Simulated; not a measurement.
## Geometry relaxation, with input and output: Ge (part 1 of 2)

System: Ge (slab, 6 atoms in the cell).
Method: DFT PBEsol, scalar-relativistic, plane waves, PAW, no spin polarisation.

The structure derives from an entry of the Crystallography Open Database. The input holds or restrains some coordinates. It belongs to a series of runs on one base structure; here: clean slab, lower half held. Figures and captions count atoms from 1; the log counts them from 0 in places.

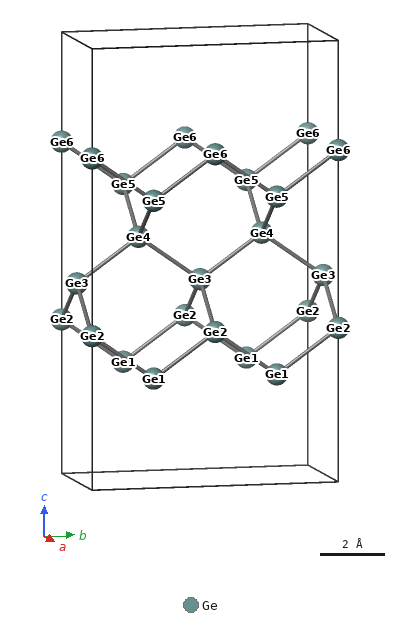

**Figure 1.** The input geometry (ball-and-stick view of the 1 × 2 repeat of the cell, with the vacuum cut short, seen slightly off an axis; atoms are numbered from 1 in the order of the input). An atom can appear more than once, as a periodic image.

**The input**
```yaml
crystal:
  lattice:
    - [4.0133694125, 0.0, 0.0]
    - [0.0, 4.0133694125, 0.0]
    - [0.0, 0.0, 24.0947018175]
  atoms:
    - { symbol: Ge, position: [0.0, 0.5, 0.35277465] }
    - { symbol: Ge, position: [0.0, 0.0, 0.41166479] }
    - { symbol: Ge, position: [0.5, 0.0, 0.47055493] }
    - { symbol: Ge, position: [0.5, 0.5, 0.52944507] }
    - { symbol: Ge, position: [0.0, 0.5, 0.58833521] }
    - { symbol: Ge, position: [0.0, 0.0, 0.64722535] }
basis:
  ecutwfc: 420
kpoints:
  mp_grid: { grid: [7, 7, 1] }
hamiltonian:
  xc: pbesol
scf:
  occupations: { method: gaussian, width: 0.1 }
output:
  forces: true
  eigenvalues: true
  write_density: true
  write_potential: true
  elf: true
  volumetric_format: npy
relax:
  adjacent_minimum: "off"
  f_tol: 0.03
  max_steps: 70
  constraints: [{ sites: [0, 1, 2] }]
efield:
  axis: 3
  dipole_correction: true
  ramp_width: 0.04
```

Run on 4 threads of AMD EPYC (Zen 3), 144 GiB of memory available, shared host.

Launched with:
```bash
dft run input.yaml --threads 4 --pin off --max-ram 10240MiB --backend cpu --events-out ev --progress --plain --runs-dir out
```

**Log**
```
Engine: dft, x86_64-unknown-linux-gnu
Pseudopotentials: kind: paw
Pseudopotential: Ge, paw, valence charge 14, recommended cutoff 420 eV (normal), Ge.paw
Functional definition: PBEsol
  exchange = pbesol_x
  correlation = pbesol_c
Crystal: 6 atoms, lattice volume = 388.097 Å³
Basis set: ecut = 420 eV, 7537 PW (Γ), exchange–correlation on 54×54×324 points (8 copies of the dense FFT grid, shifted against one another)
Bands: 51, of which v1, the nominal top of the filled ones, is band 42 counted from 1 (41 counted from 0)
Symmetry: 4 space group operations
k-points: 16 of 49
Non-local potential: Ge, projectors of the file, l = 0: 2, l = 1: 2, l = 2: 3, l = 3: 1
PAW form: soft (Blöchl's): semilocal exchange-correlation on the pseudo side does not see the compensation charge
PAW frozen core: Ge, regenerated for the run's functional, and the local potential with it (the file was generated under x = pbe(κ = 0.804, μ = 0.2195149727645171), c = pbe(β = 0.06672455060314922))
PAW one-centre angular grid: Ge, 590 points (default); XC on 64 Gauss nodes
Initial density: superposition of atomic densities (neutral atoms: chi_scale 0, normalization atom), corrected by the library's trained network
Initial wavefunctions: pseudopotential atomic-orbital guess
Functional: x = pbesol(κ = 0.804, μ = 0.12345679012345678), c = pbesol(β = 0.046)
SCF iter   1: F=—  HF=-25517.846927 eV  |F-HF|=—  |Δ(HF+E_count)|=         —  Δρ=2.21e-3  dr2=4.01e-2  ethr=1.77e-3  p=0.000 e·Å  D=2.06e-13 V/Å  ΔV_dip=-0.00 eV  dr2_dipole=8.03e-9  V_vac-E_F(+/−)=4.92/4.92 eV  ⟨swp⟩=7.1  Hψ=3133  notcnv=0  defer=2
efield: sawtooth ramp at fractional position 0.9800 (placed from the atoms, in the widest stretch of the axis that holds none; the zero of the levels goes with the place), width 0.0400; the density the first Hamiltonian is built on has a dipole p = 0.000 e·Å; the dipole correction subtracts the counter field D = 2.06e-13 V/Å, which shifts the + side's vacuum level by -0.00 eV against the − side's; the planar-averaged density in the ramp window peaks in size at 2.4e-5 e/Å³
preconditioner: auto → LDOS  [metal: Δε(μ)=0.063 eV  Ē_g=21.827 eV  σ=0.100 eV  W_gap=0.34  n_scr=60 (ndim 8)  ℏωp=17.3 eV  f_vac=0.585  D(μ)=4.37/eV (n_scr^D=10)  β→1.0]
SCF iter   2: F=—  HF=-25517.837036 eV  |F-HF|=—  |Δ(HF+E_count)|=   9.89e-3  Δρ=9.13e-4  dr2=7.40e-3  ethr=4.77e-5  p=0.000 e·Å  D=4.15e-6 V/Å  ΔV_dip=-0.00 eV  dr2_dipole=5.02e-8  V_vac-E_F(+/−)=4.97/4.97 eV  ⟨swp⟩=2.0  Hψ=1711  notcnv=0  defer=29
SCF iter   3: F=—  HF=-25517.836973 eV  |F-HF|=—  |Δ(HF+E_count)|=   6.31e-5  Δρ=6.20e-4  dr2=2.08e-3  ethr=8.81e-6  p=-0.000 e·Å  D=-3.46e-6 V/Å  ΔV_dip=0.00 eV  dr2_dipole=1.07e-11  V_vac-E_F(+/−)=4.96/4.96 eV  ⟨swp⟩=2.0  Hψ=1444  notcnv=0  defer=29
SCF iter   4: F=—  HF=-25517.835858 eV  |F-HF|=—  |Δ(HF+E_count)|=   1.11e-3  Δρ=1.98e-4  dr2=4.92e-4  ethr=2.48e-6  p=0.000 e·Å  D=1.24e-6 V/Å  ΔV_dip=-0.00 eV  dr2_dipole=3.83e-9  V_vac-E_F(+/−)=4.96/4.96 eV  ⟨swp⟩=2.0  Hψ=1444  notcnv=0  defer=29
SCF iter   5: F=—  HF=-25517.835809 eV  |F-HF|=—  |Δ(HF+E_count)|=   4.93e-5  Δρ=6.55e-5  dr2=7.81e-5  ethr=5.85e-7  p=0.000 e·Å  D=2.40e-6 V/Å  ΔV_dip=-0.00 eV  dr2_dipole=1.67e-9  V_vac-E_F(+/−)=4.95/4.95 eV  ⟨swp⟩=2.0  Hψ=1444  notcnv=0  defer=29
SCF iter   6: F=-25517.835798 eV  HF=-25517.835802 eV  |F-HF|=3.59e-6  |Δ(HF+E_count)|=   7.17e-6  Δρ=2.24e-5  dr2=7.40e-6  ethr=2.68e-8  p=0.000 e·Å  D=1.39e-6 V/Å  ΔV_dip=-0.00 eV  dr2_dipole=1.36e-10  V_vac-E_F(+/−)=4.94/4.94 eV  ⟨swp⟩=17.8  Hψ=7787  notcnv=0
SCF 1 converged in 6 iterations: F = -25517.835798 eV  dr2 = 7.40e-6
  greatest PAW one-centre occupation: 0.998 electrons in one spin orbital (limit 2), on the Ge atom at site 5 (counted from 0), in its partial waves of l = 2
relax step   1: F+E_penalty+E_count = -25517.83579830 eV  Δ(F+E_penalty+E_count) = +0.000e0 eV  max|allowed force component| = 1.744e-1 eV/Å  Δτ_max = 0.0000 Å  (6 SCF iters, dr2 threshold 2.25e-5 eV, accepted)
Initial density: handed on by an earlier stage of this run
Initial wavefunctions: those handed on with the density
iter 1 solved again at ethr=2.50e-6 eV; its pass at ethr=3.10e-3 eV (dr2=2.10e-3 eV) is discarded
SCF iter   1: F=—  HF=-25517.837727 eV  |F-HF|=—  |Δ(HF+E_count)|=         —  Δρ=5.41e-4  dr2=2.22e-3  ethr=2.50e-6  p=0.000 e·Å  D=1.64e-6 V/Å  ΔV_dip=-0.00 eV  dr2_dipole=8.55e-4  V_vac-E_F(+/−)=4.95/4.95 eV  ⟨swp⟩=2.0  Hψ=2262  notcnv=0  defer=42
efield: sawtooth ramp at fractional position 0.9800 (handed on by an earlier solve), width 0.0400; the density the first Hamiltonian is built on has a dipole p = 0.000 e·Å; the dipole correction subtracts the counter field D = 1.64e-6 V/Å, which shifts the + side's vacuum level by -0.00 eV against the − side's; the planar-averaged density in the ramp window peaks in size at 1.0e-5 e/Å³
preconditioner: auto → LDOS  [metal: Δε(μ)=0.058 eV  Ē_g=21.867 eV  σ=0.100 eV  W_gap=0.31  n_scr=60 (ndim 8)  ℏωp=17.3 eV  f_vac=0.584  D(μ)=4.40/eV (n_scr^D=10)  β→1.0]
SCF iter   2: F=—  HF=-25517.837612 eV  |F-HF|=—  |Δ(HF+E_count)|=   1.15e-4  Δρ=1.29e-4  dr2=2.43e-4  ethr=2.50e-6  p=-0.001 e·Å  D=-2.54e-4 V/Å  ΔV_dip=0.01 eV  dr2_dipole=9.87e-5  V_vac-E_F(+/−)=4.95/4.95 eV  ⟨swp⟩=1.9  Hψ=829  notcnv=0  defer=42
SCF iter   3: F=—  HF=-25517.837742 eV  |F-HF|=—  |Δ(HF+E_count)|=   1.30e-4  Δρ=7.48e-5  dr2=5.31e-5  ethr=2.89e-7  p=-0.001 e·Å  D=-4.22e-4 V/Å  ΔV_dip=0.01 eV  dr2_dipole=1.10e-5  V_vac-E_F(+/−)=4.95/4.94 eV  ⟨swp⟩=2.0  Hψ=1293  notcnv=0  defer=42
SCF iter   4: F=—  HF=-25517.837732 eV  |F-HF|=—  |Δ(HF+E_count)|=   9.94e-6  Δρ=1.96e-5  dr2=5.76e-6  ethr=6.32e-8  p=-0.001 e·Å  D=-4.63e-4 V/Å  ΔV_dip=0.01 eV  dr2_dipole=2.66e-6  V_vac-E_F(+/−)=4.95/4.94 eV  ⟨swp⟩=2.0  Hψ=1315  notcnv=0  defer=42
SCF iter   5: F=-25517.837731 eV  HF=-25517.837731 eV  |F-HF|=2.19e-7  |Δ(HF+E_count)|=   2.58e-7  Δρ=8.39e-6  dr2=1.77e-7  ethr=2.26e-9  p=-0.001 e·Å  D=-5.02e-4 V/Å  ΔV_dip=0.01 eV  dr2_dipole=4.48e-12  V_vac-E_F(+/−)=4.95/4.94 eV  ⟨swp⟩=17.4  Hψ=7291  notcnv=0
SCF 2 converged in 5 iterations: F = -25517.837731 eV  dr2 = 1.77e-7
  Residual-converged pass: ⟨swp⟩=1.1  Hψ=881  notcnv=0  max |occ|·‖R‖ = 7.0e-9 eV (tolerance 1.0e-8 eV)  dr2=1.77e-7  dr2_onsite=3.07e-7  max |Δocc| = 2.3e-11
relax step   2: F+E_penalty+E_count = -25517.83773125 eV  Δ(F+E_penalty+E_count) = -1.933e-3 eV  max|allowed force component| = 1.945e-2 eV/Å  Δτ_max = 0.0280 Å  (5 SCF iters, dr2 threshold 1.90e-6 eV, accepted)
iter 1 solved again at ethr=2.13e-10 eV; its pass at ethr=3.10e-3 eV (dr2=1.79e-7 eV) is discarded
SCF iter   1: F=—  HF=-25517.837712 eV  |F-HF|=—  |Δ(HF+E_count)|=         —  Δρ=8.42e-6  dr2=1.79e-7  ethr=2.13e-10  p=-0.001 e·Å  D=-5.02e-4 V/Å  ΔV_dip=0.01 eV  dr2_dipole=1.87e-13  V_vac-E_F(+/−)=4.95/4.94 eV  ⟨swp⟩=1.0  Hψ=2016  notcnv=0
efield: sawtooth ramp at fractional position 0.9800 (handed on by an earlier solve), width 0.0400; the density the first Hamiltonian is built on has a dipole p = -0.001 e·Å; the dipole correction subtracts the counter field D = -5.02e-4 V/Å, which shifts the + side's vacuum level by +0.01 eV against the − side's; the planar-averaged density in the ramp window peaks in size at 1.0e-5 e/Å³
preconditioner: auto → LDOS  [metal: Δε(μ)=0.057 eV  Ē_g=21.868 eV  σ=0.100 eV  W_gap=0.30  n_scr=60 (ndim 8)  ℏωp=17.3 eV  f_vac=0.584  D(μ)=4.43/eV (n_scr^D=10)  β→1.0]
SCF iter   2: F=—  HF=-25517.837732 eV  |F-HF|=—  |Δ(HF+E_count)|=   2.00e-5  Δρ=8.19e-6  dr2=2.78e-7  ethr=2.13e-10  p=-0.001 e·Å  D=-5.14e-4 V/Å  ΔV_dip=0.01 eV  dr2_dipole=5.50e-8  V_vac-E_F(+/−)=4.95/4.94 eV  ⟨swp⟩=2.0  Hψ=1452  notcnv=0
SCF iter   3: F=-25517.837731 eV  HF=-25517.837731 eV  |F-HF|=7.17e-10  |Δ(HF+E_count)|=   2.28e-7  Δρ=7.75e-7  dr2=7.87e-9  ethr=1.19e-10  p=-0.001 e·Å  D=-5.15e-4 V/Å  ΔV_dip=0.01 eV  dr2_dipole=2.92e-9  V_vac-E_F(+/−)=4.95/4.94 eV  ⟨swp⟩=8.9  Hψ=5545  notcnv=0
SCF 3 converged in 3 iterations: F = -25517.837731 eV  dr2 = 7.87e-9
relax step   3: F+E_penalty+E_count = -25517.83773148 eV  Δ(F+E_penalty+E_count) = -2.225e-7 eV  max|allowed force component| = 1.944e-2 eV/Å  Δτ_max = 0.0000 Å  (3 SCF iters, accepted)
```

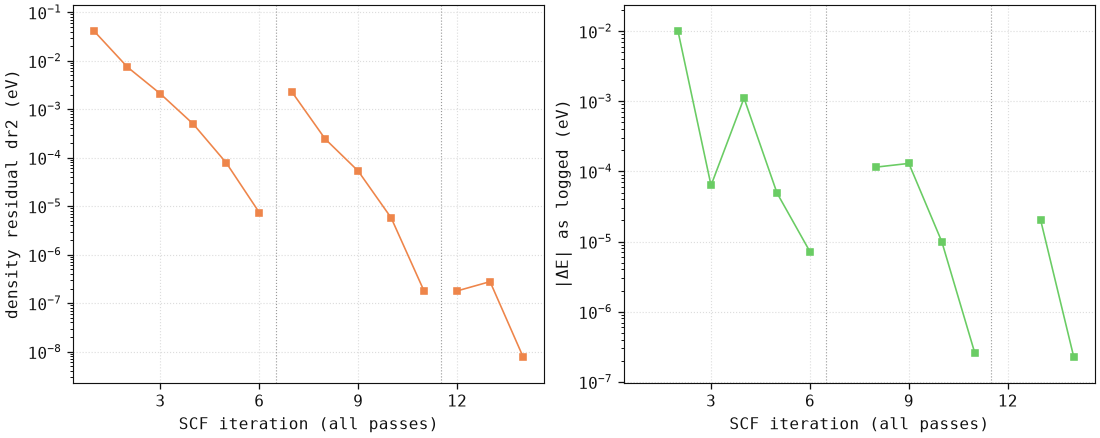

**Figure 2.** Convergence of the self-consistent field: density residual dr2 and size of the energy change against the SCF iteration. The dotted lines part the SCF passes of the relaxation: geometry steps, rejected trials and re-solves on a re-selected basis. The passes take 6, 5 and 3 iterations.

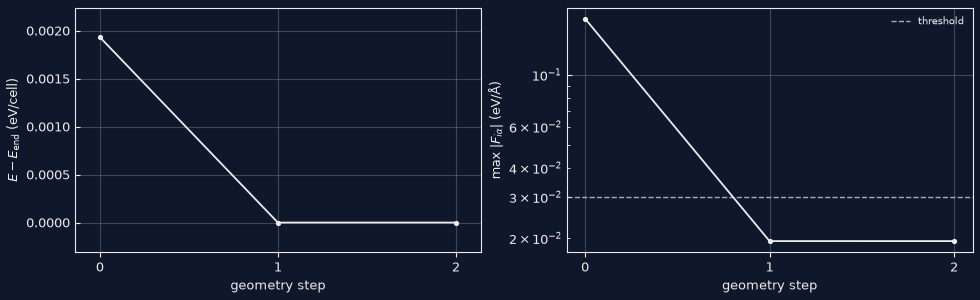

**Figure 3.** Progress of the restrained relaxation, step by step (the first geometry is step 0 here and step 1 in the log).

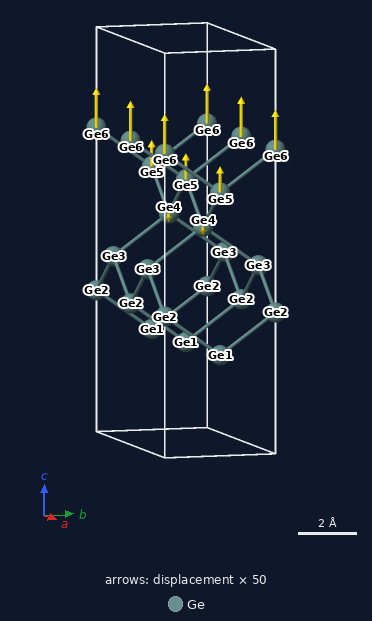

**Figure 4.** The starting structure with the displacements as yellow arrows, magnified 50 times (ball-and-stick view of the 2 × 1 repeat of the cell, with the vacuum cut short, seen slightly off an axis). After 2 geometry steps the energy has fallen by 1.9 meV per cell of the calculation. The largest force component left free by the constraints goes from 0.17 to 0.019 eV/Å. The atom that moves furthest is Ge6 (0.028 Å). The lattice vectors keep their values. Among the contacts that change: Ge4–Ge5 2.458 → 2.472 Å. (Atoms are counted from 1 in the order of the input.)
